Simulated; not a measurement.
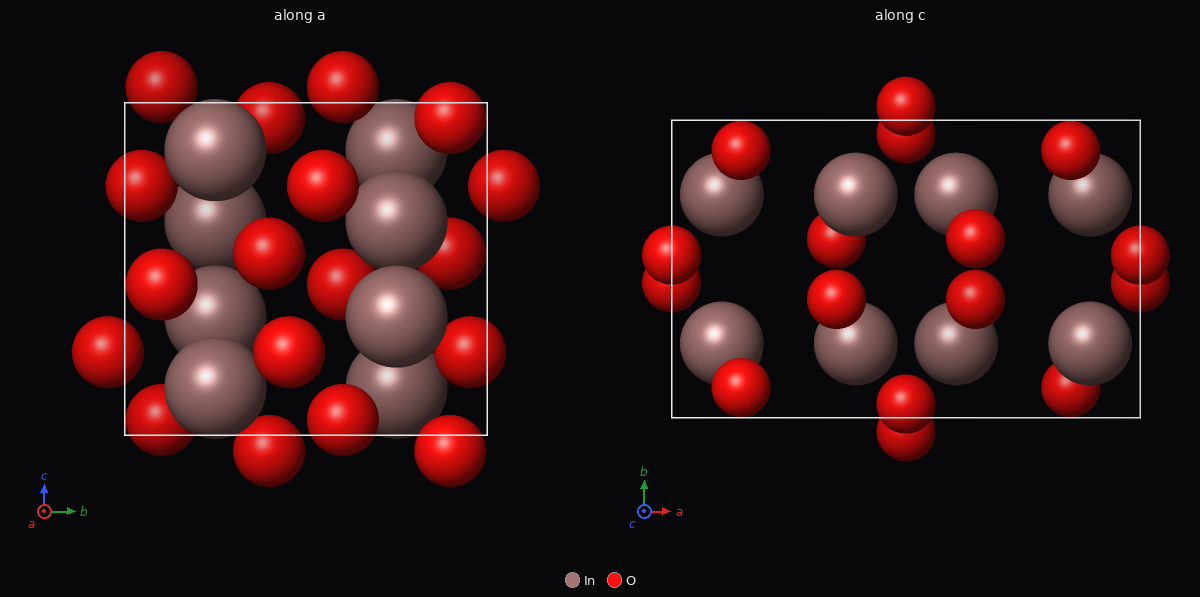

Structure drawing (spheres-only), viewed along the a axis and along the c axis. The frame is the conventional unit cell; atoms at its boundary are shown with their periodic copies.

In2O3, space group C2/c (No. 15), a = 10.35 Å, b = 5.51 Å, c = 6.04 Å, α = 90.00°, β = 123.12°, γ = 90.00°.

Level of theory and settings: unnamed code, DFT r2SCAN, scalar-relativistic, plane waves, PAW, an energy cutoff of 500 eV, k-points about 0.23 Å⁻¹ apart, Gaussian smearing of 0.05 eV, no spin polarisation.

What is the band gap, if any?

A semiconductor at this level, with a gap of 0.79 eV on the k-mesh (the true edges may lie between mesh points, so the gap can be somewhat smaller).

Under what pressure is the structure?

The computed pressure is -16.2 GPa (stretched: it would shrink). The stress isn't hydrostatic: its largest component is 26.9 GPa in size.

The model was built from a structure as deposited in the Crystallography Open Database. The cell was then strained or its atoms displaced on purpose. The program was used for an electronic-structure calculation on it.

At this level of theory the cell isn't at rest (stretched, at -16 GPa), so its distances can differ from those at equilibrium, the more so the softer the solid.

Timing: the r2SCAN single point behind this (10 atoms in its input) took 21 s of wall time on 2 threads of Intel Xeon Platinum 8488C (Sapphire Rapids), with a peak memory of 1.1 GiB. Command: `dft run input.yaml --threads 2 --pin off --max-ram 5120MiB --backend cpu --events-out ev --progress --plain --runs-dir out`. The host was shared, and the program was a development build.
